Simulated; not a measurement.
B₃₂N₃₁O (cell with a defect), 64 atoms, a = 8.68 Å, b = 9.37 Å, c = 9.37 Å, α = 64.72°, β = 62.39°, γ = 62.39°.

The SCF solution may not be the lowest one; the program warned that a starting moment wasn't kept; spin-polarised.

The calculation used DFT PBE+D3(BJ), scalar-relativistic, plane waves, PAW.

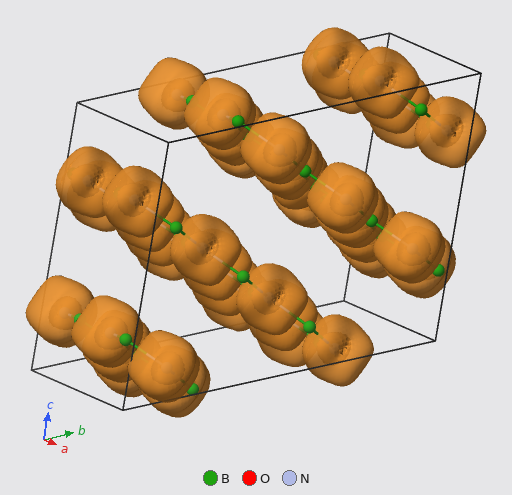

B₃₂N₃₁O (cell with a defect). Isosurface of the ELF at 0.7 (orange), seen slightly off an axis. Core shells and regions of very low density are left out. Sticks mark near contacts.

In a PAW calculation such maps are meaningful between the atoms, not at the nuclei.

**What do the ELF domains correspond to?**

The ELF exceeds this value in 31 regions on N in which the atom's valence shell and bonds are merged and one region on O in which the atom's valence shell and bonds are merged, counted in one cell of 64 atoms. Any copies at cell faces, edges or corners count once.

Values along some short contacts:
B–N (1.41 Å): the ELF peaks at about 0.90 between the atoms. B–O (1.48 Å): the ELF peaks at about 0.90 between the atoms.

The PBE+D3(BJ) relaxation behind this (64 atoms in its input) took 10 min (wall time) on 4 threads of virtual AMD Turin (Zen 5), with a peak memory of 3.3 GiB. Command: `dft run input.yaml --threads 4 --pin off --max-ram 10240MiB --backend cpu --events-out ev --progress --plain --runs-dir out`. The host was shared with other jobs. The program was a development build.
